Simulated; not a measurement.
**Al2O3: density, localisation and related maps**

Input

```
crystal:
  lattice:
    - [3.017482544, 0.0, 0.0]
    - [-1.508741272, 2.6132165386, 0.0]
    - [0.0, 0.0, 7.5746360022]
  atoms:
    - { symbol: Al, position: [0.0, 0.0, 0.722049] }
    - { symbol: Al, position: [0.0, 0.0, 0.277951] }
    - { symbol: O, position: [0.0, 0.0, 0.5] }
    - { symbol: O, position: [0.6666666667, 0.3333333333, 0.800546] }
    - { symbol: O, position: [0.3333333333, 0.6666666667, 0.199454] }
hamiltonian:
  xc: pbe
  pseudopotentials: { kind: paw }
kpoints:
  mp_grid: { grid: [7, 7, 3] }
scf:
  occupations: { method: fermi_dirac, width: 0.05 }
output:
  forces: true
  stress: true
  eigenvalues: true
  write_density: true
  write_potential: true
  elf: true
  volumetric_format: npy
relax:
  f_tol: 0.01
  max_steps: 40
  cell: { stress_tol: 0.05, p_target: 30.0 }
```

Command:

```sh
dft run input.yaml --threads 2 --pin off --max-ram 5632MiB --backend cpu --events-out ev --progress --plain --runs-dir out
```

Below, planes, directions and counts refer to the conventional cell (a = 2.87 Å, b = 2.87 Å, c = 6.60 Å, α = 90.00°, β = 90.00°, γ = 120.00°).

The fields are those of the run's last geometry, not of the input's.

Space group P-3m1; a cell that goes back to a database of computed crystals (as listed there, or changed since), not necessarily the ambient phase; computed pressure about 30 GPa in this cell.

Level of theory: Kohn-Sham DFT of a periodic cell, PBE, built-in PAW.

In a PAW calculation such maps are meaningful between the atoms, not at the nuclei.

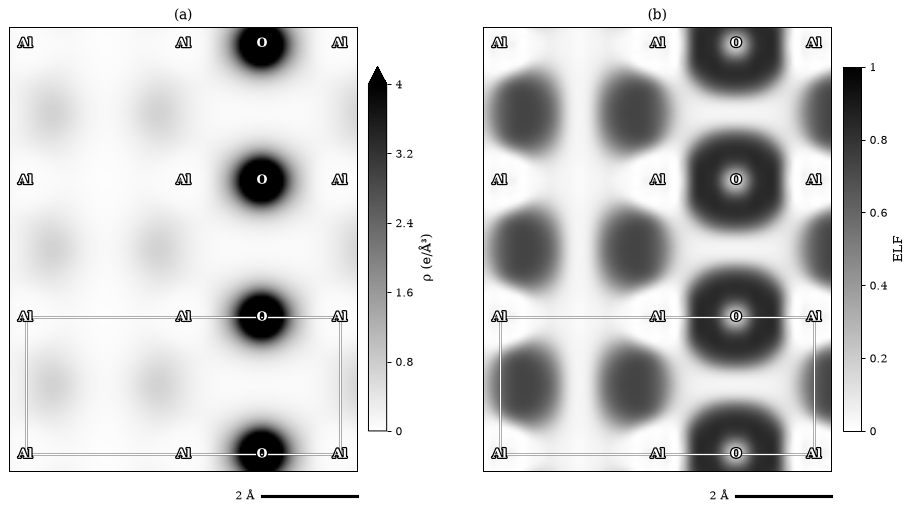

Figure 1. (a) valence charge density (pseudo); (b) ELF on the (11̄0) plane of the conventional cell.

### What does the map show?

- Atoms in the plane: Al and O.
- Atoms just off the plane (O, 0.8 Å away) can leave unmarked features too.
- Al–O (1.64 Å): ρ at the midpoint is about 0.97 e/Å³; the ELF peaks at about 0.85 in the valence shell of O, 0.7 Å from its nucleus, and is about 0.80 at the midpoint.
- Between the atoms the lowest density in this plane is 0.04 e/Å³.

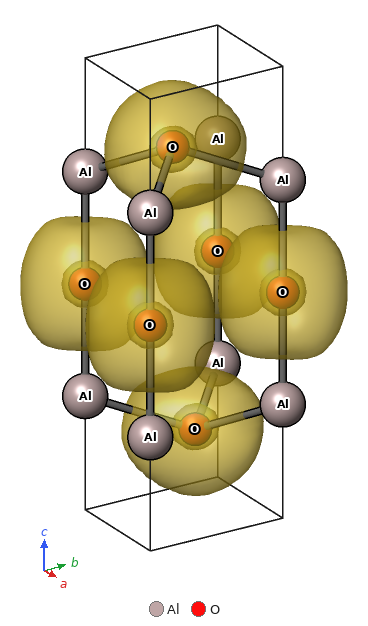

Figure 2. Isosurface of the electron localisation function at 0.65 (yellow), seen at an oblique angle. Core shells and regions of very low density are left out. Sticks mark near contacts.

### Identify the bonds, lone pairs and shells in this picture.

The ELF exceeds this value in three regions on O in which the atom's valence shell and bonds are merged, counted in one cell of 5 atoms. Regions shared between cells count once. Profiles from the grid: Al–O (1.76 Å): the ELF peaks at about 0.85 in the valence shell of O, 0.7 Å from its nucleus, and is about 0.85 at the midpoint.

### Metal or insulator at this level of theory?

It is gapped, with a Kohn–Sham gap of 3.2 eV on the k-point mesh, an upper bound to the gap of this method.

Time and hardware: the PBE cell relaxation behind this (5 atoms in its input) took 9.5 s on 2 threads of Arm Neoverse V2, with a peak memory of 0.32 GiB. The host was shared, and the program was a development build.
